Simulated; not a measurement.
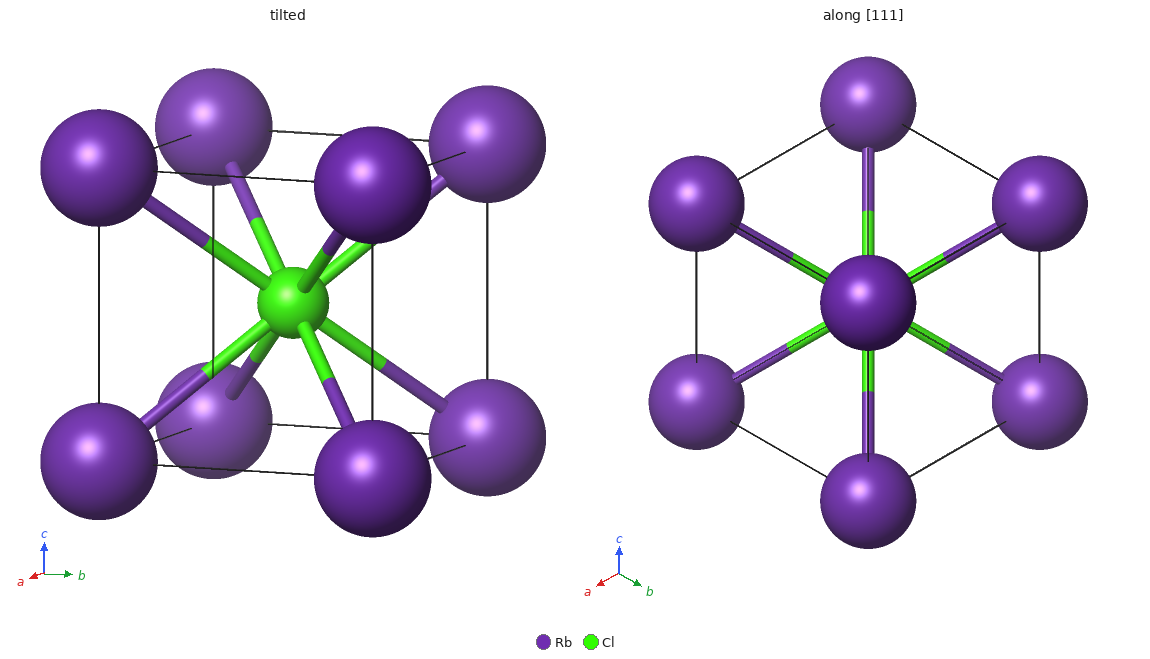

Crystal structure, ball-and-stick style, seen slightly off an axis and along [111]. The conventional unit cell is outlined; an atom on or near a face, edge or corner is repeated at each equivalent position.

Summary of the structure:

- Its composition is RbCl.
- The structure has Pm-3m (No. 221) symmetry and a primitive cubic lattice.
- The structure is of the kind named caesium chloride (CsCl, B2) type.
- The cell comprises 1 formula unit: 1 Rb, 1 Cl.
- Each Rb atom is coordinated by eight Cl in a cubic arrangement. Cl is linked to eight Rb in a cubic arrangement.
- The bonds build a three-dimensional framework.

Its origin is a structure listed in the Materials Project. The cell was then strained or its atoms displaced on purpose. It went into a calculation with the program.

Cost: the PBE single point behind this (2 atoms in its input) needed 4 s (wall time) on one thread (processor not recorded). The program was a development build.
